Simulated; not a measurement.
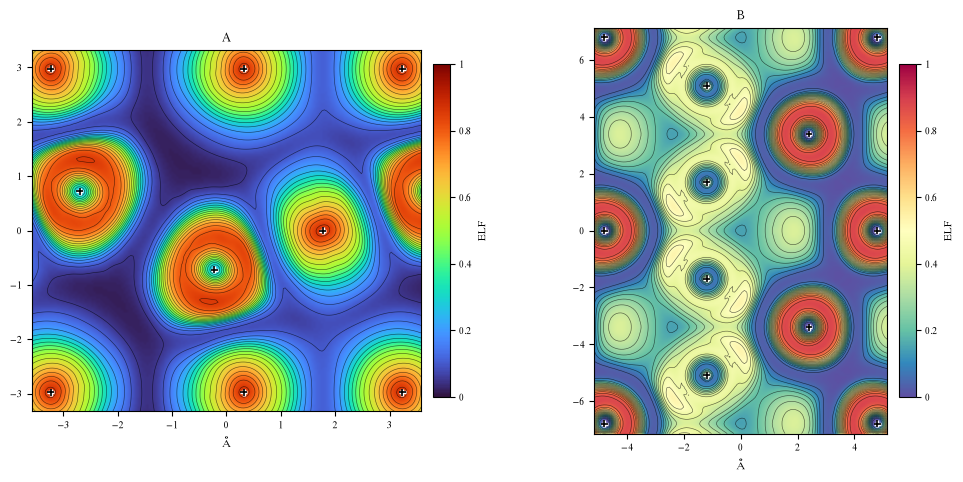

The ELF of 2 systems, each on a plane through atoms (crosses mark nuclei in the plane).

Computed with DFT r2SCAN, scalar-relativistic, plane waves, PAW.

System 1: Ag$_{5}$Pb$_{2}$O$_{6}$, the (11̄0) plane of the conventional cell. Space group P-31m; computed without spin polarisation.

System 2: RbBi$_{2}$, the (011) plane of the conventional cell. Space group Fd-3m; a cell that goes back to a database of computed crystals (as listed there, or changed since), not necessarily the ambient phase.

```cif
data_structure
_symmetry_space_group_name_H-M 'P 1'
_symmetry_Int_Tables_number 1
_cell_length_a 9.6028
_cell_length_b 9.6028
_cell_length_c 9.6028
_cell_angle_alpha 90.000
_cell_angle_beta 90.000
_cell_angle_gamma 90.000
_cell_volume 885.51
loop_
_atom_site_label
_atom_site_type_symbol
_atom_site_fract_x
_atom_site_fract_y
_atom_site_fract_z
_atom_site_occupancy
Rb1 Rb 0.00000 0.00000 0.00000 1
Rb2 Rb 0.50000 0.50000 0.00000 1
Rb3 Rb 0.50000 0.00000 0.50000 1
Rb4 Rb 0.00000 0.50000 0.50000 1
Rb5 Rb 0.25000 0.25000 0.25000 1
Rb6 Rb 0.75000 0.75000 0.25000 1
Rb7 Rb 0.75000 0.25000 0.75000 1
Rb8 Rb 0.25000 0.75000 0.75000 1
Bi1 Bi 0.62500 0.37500 0.37500 1
Bi2 Bi 0.12500 0.87500 0.37500 1
Bi3 Bi 0.12500 0.37500 0.87500 1
Bi4 Bi 0.62500 0.87500 0.87500 1
Bi5 Bi 0.62500 0.12500 0.12500 1
Bi6 Bi 0.12500 0.62500 0.12500 1
Bi7 Bi 0.12500 0.12500 0.62500 1
Bi8 Bi 0.62500 0.62500 0.62500 1
Bi9 Bi 0.87500 0.37500 0.12500 1
Bi10 Bi 0.37500 0.87500 0.12500 1
Bi11 Bi 0.37500 0.37500 0.62500 1
Bi12 Bi 0.87500 0.87500 0.62500 1
Bi13 Bi 0.87500 0.12500 0.37500 1
Bi14 Bi 0.37500 0.62500 0.37500 1
Bi15 Bi 0.37500 0.12500 0.87500 1
Bi16 Bi 0.87500 0.62500 0.87500 1
```

Question: Which map belongs to which system?

Answer: Panel A is system 1, Ag$_{5}$Pb$_{2}$O$_{6}$: the plane holds Ag and O. Ag–O (2.12 Å): the ELF peaks at about 0.85 in the valence shell of O, 0.6 Å from its nucleus, and drops to about 0.10 between the two atoms: no localised pair shows between them. Panel B is system 2, RbBi$_{2}$: the plane holds Rb and Bi. Bi–Bi (3.40 Å): the ELF is about 0.30 at the midpoint.

Wall-clock times: r2SCAN single point (6 atoms), 66 s; r2SCAN cell relaxation (13 atoms), 6.5 min. They ran on 4 threads of Intel Xeon at 2.5 GHz (Skylake/Cascade Lake). Launch command: `dft run input.yaml --threads 4 --pin off --max-ram 10240MiB --backend cpu --events-out ev --progress --plain --runs-dir out`. The times give a sense of scale, and aren't a controlled comparison. The hosts were shared, and the program was a development build.
